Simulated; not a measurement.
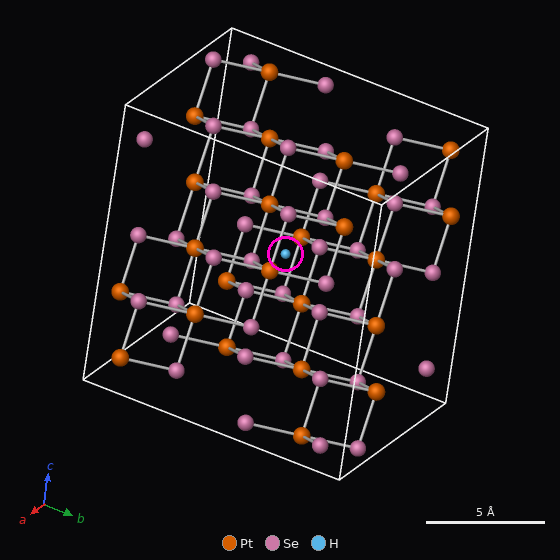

Ball-and-stick drawing of the structure, looking slightly off an axis. Atoms at the boundary of the supercell (the box) are drawn once for each face, edge or corner they touch. The host is PtSe$_{2}$, in a cell of 48 sites, and the cell carries a charge of -1. A ring marks the defect's site.

What kind of defect was put in?

An interstitial hydrogen atom. It has no bonds drawn to it.

The atoms were relaxed in the host's cell with DFT PBE, scalar-relativistic, plane waves, PAW.

Run time: the PBE relaxation behind this (49 atoms in its input) took 6.7 min (wall time) on 4 threads of Arm Neoverse V2, with a peak memory of 7.3 GiB. The machine was shared, and the program was a development build.
